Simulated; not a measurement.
Single-point calculation, with input and output: Ta2N (part 1 of 2)

The run: single-point calculation of Ta2N (54 atoms in the cell). Method and program: DFT PBE, scalar-relativistic, plane waves, PAW, no spin polarisation.

The structure derives from a Materials Project entry.

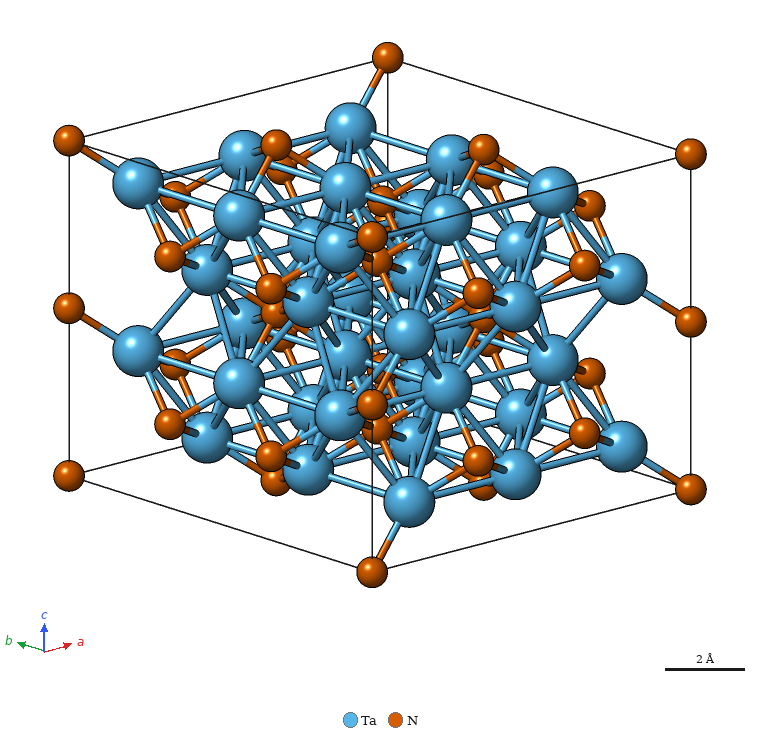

The structure as given in the input (ball-and-stick view of the cell of the calculation, seen at an oblique angle).

The input:
```yaml
crystal:
  lattice:
    - [7.944858, 4.586966, 0.0]
    - [-7.944858, 4.586966, 0.0]
    - [0.0, 0.0, 9.878365]
  atoms:
    - { symbol: Ta, position: [0.110908, 0.555454, 0.376809] }
    - { symbol: Ta, position: [0.110908, 0.555454, 0.876809] }
    - { symbol: Ta, position: [0.444241, 0.222121, 0.376809] }
    - { symbol: Ta, position: [0.444241, 0.222121, 0.876809] }
    - { symbol: Ta, position: [0.777574, 0.888787, 0.376809] }
    - { symbol: Ta, position: [0.777574, 0.888787, 0.876809] }
    - { symbol: Ta, position: [0.111213, 0.222426, 0.376809] }
    - { symbol: Ta, position: [0.111213, 0.222426, 0.876809] }
    - { symbol: Ta, position: [0.444546, 0.889092, 0.376809] }
    - { symbol: Ta, position: [0.444546, 0.889092, 0.876809] }
    - { symbol: Ta, position: [0.777879, 0.555759, 0.376809] }
    - { symbol: Ta, position: [0.777879, 0.555759, 0.876809] }
    - { symbol: Ta, position: [0.111213, 0.888787, 0.376809] }
    - { symbol: Ta, position: [0.111213, 0.888787, 0.876809] }
    - { symbol: Ta, position: [0.444546, 0.555454, 0.376809] }
    - { symbol: Ta, position: [0.444546, 0.555454, 0.876809] }
    - { symbol: Ta, position: [0.777879, 0.222121, 0.376809] }
    - { symbol: Ta, position: [0.777879, 0.222121, 0.876809] }
    - { symbol: Ta, position: [0.222426, 0.111213, 0.123191] }
    - { symbol: Ta, position: [0.222426, 0.111213, 0.623191] }
    - { symbol: Ta, position: [0.555759, 0.777879, 0.123191] }
    - { symbol: Ta, position: [0.555759, 0.777879, 0.623191] }
    - { symbol: Ta, position: [0.889092, 0.444546, 0.123191] }
    - { symbol: Ta, position: [0.889092, 0.444546, 0.623191] }
    - { symbol: Ta, position: [0.222121, 0.444241, 0.123191] }
    - { symbol: Ta, position: [0.222121, 0.444241, 0.623191] }
    - { symbol: Ta, position: [0.555454, 0.110908, 0.123191] }
    - { symbol: Ta, position: [0.555454, 0.110908, 0.623191] }
    - { symbol: Ta, position: [0.888787, 0.777574, 0.123191] }
    - { symbol: Ta, position: [0.888787, 0.777574, 0.623191] }
    - { symbol: Ta, position: [0.222121, 0.777879, 0.123191] }
    - { symbol: Ta, position: [0.222121, 0.777879, 0.623191] }
    - { symbol: Ta, position: [0.555454, 0.444546, 0.123191] }
    - { symbol: Ta, position: [0.555454, 0.444546, 0.623191] }
    - { symbol: Ta, position: [0.888787, 0.111213, 0.123191] }
    - { symbol: Ta, position: [0.888787, 0.111213, 0.623191] }
    - { symbol: "N", position: [0.0, 0.333333, 0.25] }
    - { symbol: "N", position: [0.0, 0.333333, 0.75] }
    - { symbol: "N", position: [0.333333, 0.0, 0.25] }
    - { symbol: "N", position: [0.333333, 0.0, 0.75] }
    - { symbol: "N", position: [0.666667, 0.666667, 0.25] }
    - { symbol: "N", position: [0.666667, 0.666667, 0.75] }
    - { symbol: "N", position: [0.0, 0.666667, 0.25] }
    - { symbol: "N", position: [0.0, 0.666667, 0.75] }
    - { symbol: "N", position: [0.333333, 0.333333, 0.25] }
    - { symbol: "N", position: [0.333333, 0.333333, 0.75] }
    - { symbol: "N", position: [0.666667, 0.0, 0.25] }
    - { symbol: "N", position: [0.666667, 0.0, 0.75] }
    - { symbol: "N", position: [0.0, 0.0, 0.0] }
    - { symbol: "N", position: [0.0, 0.0, 0.5] }
    - { symbol: "N", position: [0.333333, 0.666667, 0.0] }
    - { symbol: "N", position: [0.333333, 0.666667, 0.5] }
    - { symbol: "N", position: [0.666667, 0.333333, 0.0] }
    - { symbol: "N", position: [0.666667, 0.333333, 0.5] }
basis:
  ecutwfc: 420
  fft_grid_basis: typed
kpoints:
  mp_grid: { grid: [3, 3, 1] }
hamiltonian:
  xc: pbe
  pseudopotentials: { kind: paw }
scf:
  occupations: { method: gaussian, width: 0.05 }
output:
  forces: true
  stress: false
  eigenvalues: true
  bader: false
  write_density: true
  volumetric_format: npy
```

Launched with:
```bash
dft run input.yaml --threads 8 --pin off --max-ram 16384MiB --backend cpu --events-out ev --progress --plain --runs-dir out
```

Output:
```
Warning: the atoms were moved onto the symmetric positions of the space group found under crystal.symmetry.tolerance 1.0e-5 (fractional; no operation is sought that the atoms, as they stand in a round, miss by more than twice it, and no atom is moved by as much as it), and the run uses the moved positions. Before a round's move an operation carried an atom to 1.06e-5 Å from where it should land, the largest such distance. Atom 16 (counting from 0) moved farthest, by 7.06e-6 Å; the longest move in fractions of the cell, of whichever atom, is 0.06 of the tolerance, in 1 round. To run the atoms as typed, lower crystal.symmetry.tolerance until the operations that they miss are no longer found, or set crystal.symmetry.detect: false (a key that needs symmetry detection or time reversal refuses this as the deck is read). The positions used, in the order of the run's atom list: position: [0.11090777777777776, 0.5554538888888889, 0.376809]; position: [0.11090777777777776, 0.5554538888888889, 0.876809]; position: [0.4442411111111111, 0.22212055555555554, 0.376809]; position: [0.4442411111111111, 0.22212055555555554, 0.876809]; position: [0.7775744444444445, 0.8887872222222223, 0.376809]; position: [0.7775744444444445, 0.8887872222222223, 0.876809]; position: [0.11121277777777777, 0.22242555555555554, 0.376809]; position: [0.11121277777777777, 0.22242555555555554, 0.876809]; position: [0.4445461111111111, 0.8890922222222222, 0.376809]; position: [0.4445461111111111, 0.8890922222222222, 0.876809]; position: [0.7778794444444445, 0.5557588888888889, 0.376809]; position: [0.7778794444444445, 0.5557588888888889, 0.876809]; position: [0.11121277777777777, 0.8887872222222223, 0.376809]; position: [0.11121277777777777, 0.8887872222222223, 0.876809]; position: [0.4445461111111111, 0.5554538888888889, 0.376809]; position: [0.4445461111111111, 0.5554538888888889, 0.876809]; position: [0.7778794444444445, 0.22212055555555554, 0.376809]; position: [0.7778794444444445, 0.22212055555555554, 0.876809]; position: [0.22242555555555554, 0.11121277777777777, 0.123191]; position: [0.22242555555555554, 0.11121277777777777, 0.623191]; position: [0.5557588888888889, 0.7778794444444445, 0.123191]; position: [0.5557588888888889, 0.7778794444444445, 0.623191]; position: [0.8890922222222222, 0.4445461111111111, 0.123191]; position: [0.8890922222222222, 0.4445461111111111, 0.623191]; position: [0.22212055555555554, 0.4442411111111111, 0.123191]; position: [0.22212055555555554, 0.4442411111111111, 0.623191]; position: [0.5554538888888889, 0.11090777777777776, 0.123191]; position: [0.5554538888888889, 0.11090777777777776, 0.623191]; position: [0.8887872222222223, 0.7775744444444445, 0.123191]; position: [0.8887872222222223, 0.7775744444444445, 0.623191]; position: [0.22212055555555554, 0.7778794444444445, 0.123191]; position: [0.22212055555555554, 0.7778794444444445, 0.623191]; position: [0.5554538888888889, 0.4445461111111111, 0.123191]; position: [0.5554538888888889, 0.4445461111111111, 0.623191]; position: [0.8887872222222223, 0.11121277777777777, 0.123191]; position: [0.8887872222222223, 0.11121277777777777, 0.623191]; position: [0.0, 0.3333333333333333, 0.25]; position: [0.0, 0.3333333333333333, 0.75]; position: [0.3333333333333333, 0.0, 0.25]; position: [0.3333333333333333, 0.0, 0.75]; position: [0.6666666666666666, 0.6666666666666666, 0.25]; position: [0.6666666666666666, 0.6666666666666666, 0.75]; position: [0.0, 0.6666666666666666, 0.25]; position: [0.0, 0.6666666666666666, 0.75]; position: [0.3333333333333333, 0.3333333333333333, 0.25]; position: [0.3333333333333333, 0.3333333333333333, 0.75]; position: [0.6666666666666666, 0.0, 0.25]; position: [0.6666666666666666, 0.0, 0.75]; position: [0.0, 0.0, 0.0]; position: [0.0, 0.0, 0.5]; position: [0.3333333333333333, 0.6666666666666666, 0.0]; position: [0.3333333333333333, 0.6666666666666666, 0.5]; position: [0.6666666666666666, 0.3333333333333333, 0.0]; position: [0.6666666666666666, 0.3333333333333333, 0.5]; The lattice was moved too: crystal.lattice keeps the space group found at crystal.symmetry.tolerance 1.0e-5 only nearly: the operation that it misses by the most changes a squared length by the fraction 3.59e-8. The run uses the lattice that is a stretch of the typed one, with no rotation, onto the one that keeps every operation to a double's rounding (on a very oblique basis the stretch itself rounds by more); the deck's lattice vector that moved farthest moved by 9.50e-8 Å. To run the lattice as typed, set crystal.symmetry.tolerance under 3.58e-8, the least fraction by which an operation that the lattice misses changes a squared length (the same key also sets how far an atom may lie from its image, so lowering it can lose operations that the atoms keep only within it), or set crystal.symmetry.detect: false, as for the atoms. crystal.lattice made exact, in Å and degrees: [[7.944858082295492, 4.586965952486676, 0.0], [-7.944858082295492, 4.586965952486676, 0.0], [0.0, 0.0, 9.878365]]. Pasted over the deck's crystal.lattice, beside positions in fractional coordinates, it runs the same cell (given as lengths and angles, that cell in the form's own orientation, a rigid turn of the misfit's size from the one run here, for which a checkpoint.post_process_only pass over this run's state can be refused: where this run relaxes nothing, give such a pass this deck's own crystal.lattice, as typed; behind a relaxation, as crystal.lattice, the state's own cell, identity.cell in its checkpoint.json), and a matrix so pasted ends this notice, except on a very skew basis of the lattice, where the rounding of the pasted numbers themselves can read as a misfit: the cell is then moved again, and that move is told again. The lattice as run is in this notice's lattice.as_run_ang field (Run.prep()["deck_notices"] in Python, the deck_notice line of an events file, deck_notices of dft run --dry-run=json, or deck_notices in record.json in the deck's checkpoint.write directory).
Engine: dft, aarch64-unknown-linux-gnu
Pseudopotentials: kind: paw
Pseudopotential: Ta, paw, valence charge 13, recommended cutoff 420 eV (normal), Ta.paw
Pseudopotential: N, paw, valence charge 5, recommended cutoff 420 eV (normal), N.paw
Functional definition: PBE
  parameter kappa = 0.804
  parameter beta = 0.06672455060314922
  exchange = pbe_x(kappa = kappa, mu = beta*pi^2/3)
  correlation = pbe_c(beta = beta)
Crystal: 54 atoms, lattice volume = 719.990 Å³
Basis set: ecut = 420 eV, 14121 PW (Γ), exchange–correlation on 128×128×144 points (8 copies of the dense FFT grid, shifted against one another)
Bands: 335, of which v1, the nominal top of the filled ones, is band 279 counted from 1 (278 counted from 0)
Symmetry: 72 space group operations
Space group: P-31m (ITA 162), of the structure as read, at distance tolerance 9.0e-5 Å
k-points: 3 of 9
Non-local potential: Ta, projectors of the file, l = 0: 3, l = 1: 2, l = 2: 2, l = 3: 1
Non-local potential: N, projectors of the file, l = 0: 2, l = 1: 2, l = 2: 1
PAW form: soft (Blöchl's): semilocal exchange-correlation on the pseudo side does not see the compensation charge
PAW one-centre angular grid: Ta, 590 points (default); XC on 64 Gauss nodes
PAW one-centre angular grid: N, 110 points (default); XC on 64 Gauss nodes
Initial density: superposition of atomic densities (neutral atoms: chi_scale 0, normalization atom), corrected by the library's trained network
Initial wavefunctions: pseudopotential atomic-orbital guess
Functional: x = pbe(κ = 0.804, μ = 0.2195149727645171), c = pbe(β = 0.06672455060314922)
SCF iter   1: F=—  HF=-364522.210688 eV  |F-HF|=—  |Δ(HF+E_count)|=         —  Δρ=6.76e-3  dr2=3.12e-1  ethr=1.77e-3  ⟨swp⟩=5.3  Hψ=3856  notcnv=0  defer=45
preconditioner: auto → Resta (q_TF=auto, 2.615 Å⁻¹)  ε∞=9.3  [insulator: Δε(μ)=0.102 eV  Ē_g=7.909 eV  σ=0.050 eV  W_gap=0.82  n_scr=212 (ndim 8)  ℏωp=22.7 eV  f_vac=0.000  D(μ)=17.24/eV (n_scr^D=108)  ε∞_Penn≈9.3]
SCF iter   2: F=—  HF=-364522.165738 eV  |F-HF|=—  |Δ(HF+E_count)|=   4.49e-2  Δρ=3.67e-3  dr2=8.62e-2  ethr=5.58e-5  ⟨swp⟩=2.0  Hψ=1286  notcnv=0  defer=74
SCF iter   3: F=—  HF=-364522.155693 eV  |F-HF|=—  |Δ(HF+E_count)|=   1.00e-2  Δρ=6.76e-4  dr2=3.38e-3  ethr=1.54e-5  ⟨swp⟩=2.0  Hψ=1199  notcnv=0  defer=38
automatic band count: iteration 3 solves 323 bands in place of 335: the levels show a gap, and the empty bands left out lie too high to hold charge; the band table lists the bands solved (type scf.n_extra_bands for more)
SCF iter   4: F=—  HF=-364522.155244 eV  |F-HF|=—  |Δ(HF+E_count)|=   4.49e-4  Δρ=1.40e-4  dr2=1.10e-4  ethr=6.05e-7  ⟨swp⟩=2.0  Hψ=1247  notcnv=0  defer=38
SCF iter   5: F=—  HF=-364522.155043 eV  |F-HF|=—  |Δ(HF+E_count)|=   2.01e-4  Δρ=2.70e-5  dr2=5.09e-6  ethr=1.98e-8  ⟨swp⟩=2.0  Hψ=1280  notcnv=0  defer=38
SCF iter   6: F=—  HF=-364522.156531 eV  |F-HF|=—  |Δ(HF+E_count)|=   1.49e-3  Δρ=6.95e-6  dr2=2.56e-7  ethr=9.13e-10  ⟨swp⟩=2.0  Hψ=1282  notcnv=0  defer=38
SCF iter   7: F=-364522.156531 eV  HF=-364522.156531 eV  |F-HF|=3.43e-9  |Δ(HF+E_count)|=   1.71e-8  Δρ=1.08e-6  dr2=8.48e-9  ethr=1.79e-11  ⟨swp⟩=11.3  Hψ=4028  notcnv=0
SCF 1 converged in 7 iterations: F = -364522.156531 eV  dr2 = 8.48e-9
  greatest PAW one-centre occupation: 0.999 electrons in one spin orbital (limit 2), on the Ta atom at site 23 (counted from 0), in its partial waves of l = 0
```

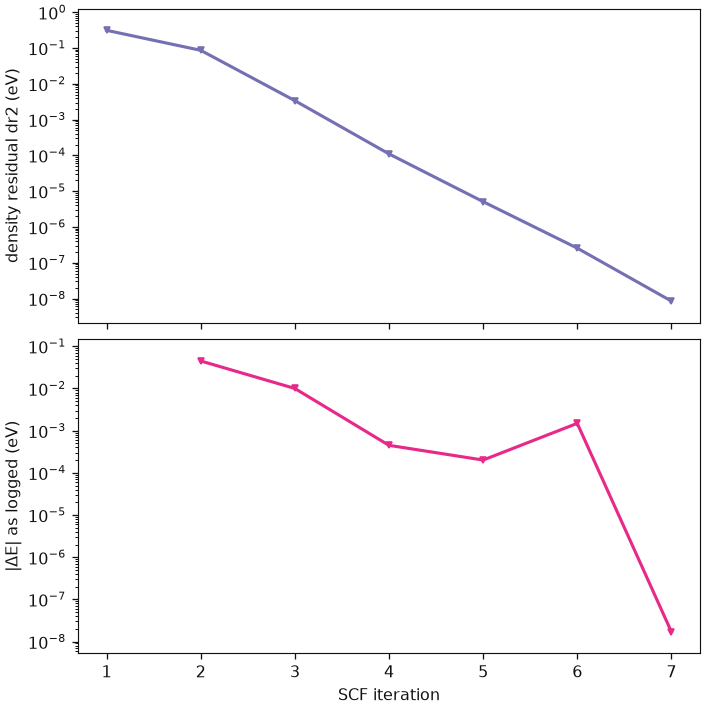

Convergence of the self-consistent field: density residual dr2 and size of the energy change against the SCF iteration. The residual falls at every step.

```
SCF converged after 7 iterations
Free energy (F): -364522.156531 eV
Harris-Foulkes:  -364522.156531 eV  (|F-HF|=3.43e-9)
Internal energy: -364522.133646 eV  (E = F + TS)
E sigma→0 (E₀):  -364522.145088 eV
Entropy (-TS):   -0.022885 eV (-0.424 meV/atom)
Fermi energy:    19.819871 eV
--- Per-component energies (eV) ---
  E_band       = -3015.394312
  E_kinetic    = 15595.503862
  E_local      = -21843.216622  (includes V_loc(G=0)·N_el)
  E_nonlocal   = 1332.952175
  E_hartree    = 7545.034070
  E_xc         = -8977.620029
  E_vxc        = -8763.898354  (∫ρ·V_xc dr)
  E_paw        = -304578.407434  (= ΣΔE_a)
  E_vpaw       = -4426.808172  (= ΣTr[D̂ρ^β])
  E_aug_tail   = 0.007608  (compensation charges beyond the density's cutoff)
  E_ewald      = -53596.387275
  E_smearing   = -0.022885  (= −TS)
  E_closure    = 0.000000  (closes the sum)
  Σ components = -364522.156531   (vs F -364522.156531, Δ=0.00e0)
```

The run behind this (54 atoms in its input) took 13 s (wall time) on 8 threads of Arm Neoverse N1, with a peak memory of 3.3 GiB. The host was shared with other jobs. The program was a development build.
